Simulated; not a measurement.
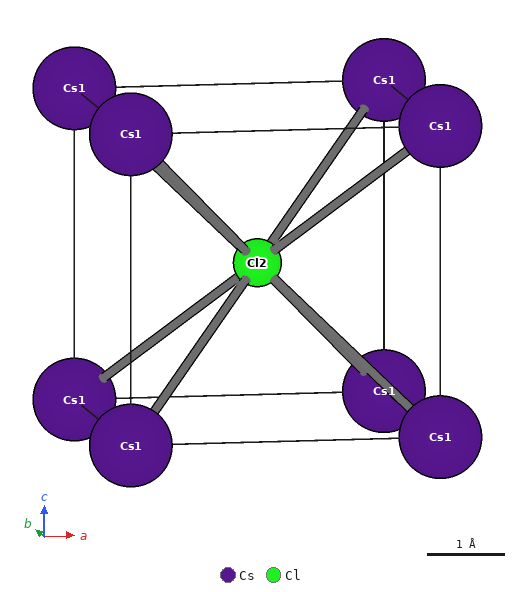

Reference structure: a symmetric starting cell of CsCl. A ball-and-stick model of the cell of the calculation, seen slightly off an axis.

Method: DFT r2SCAN, scalar-relativistic, plane waves, PAW. Settings: plane-wave cutoff 500 eV; k-point mesh 6 × 6 × 6; occupations gaussian; smearing width 0.02 eV; no spin polarisation.

The variant: All lengths are scaled by +2.1 % (volume +6.3 %), the atoms keeping their fractional coordinates. No relaxation follows. The starting cell wasn't computed here and needn't be at equilibrium, so pressure and forces aren't due to the change alone.

What is the effect?

The pressure is −0.8 GPa (not all of it need come from the change, since the unchanged cell can be under pressure at this level too). All forces vanish by symmetry. Some distances before and after: Cl–Cs 3.571 → 3.644 Å. The space group stays Pm-3m (No. 221).

Drawn alike, the variant:

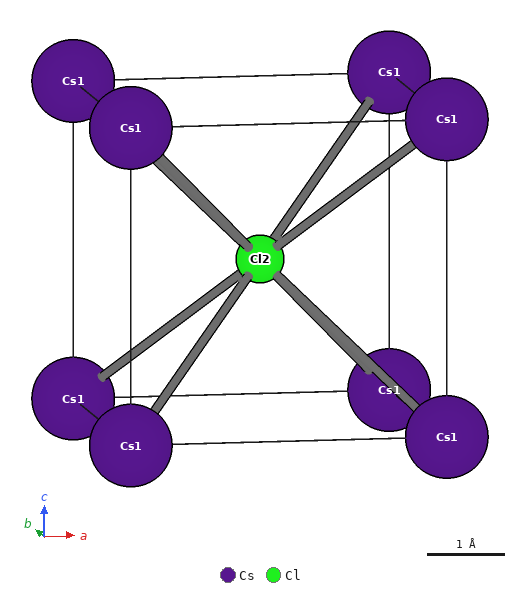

The r2SCAN single point behind this (2 atoms in its input) took 7.8 s on one thread (processor not recorded). The command was `dft run input.yaml --threads 1 --pin off --max-ram 1331MiB --backend cpu --events-out ev --progress --plain --runs-dir out`. The program was a development build.
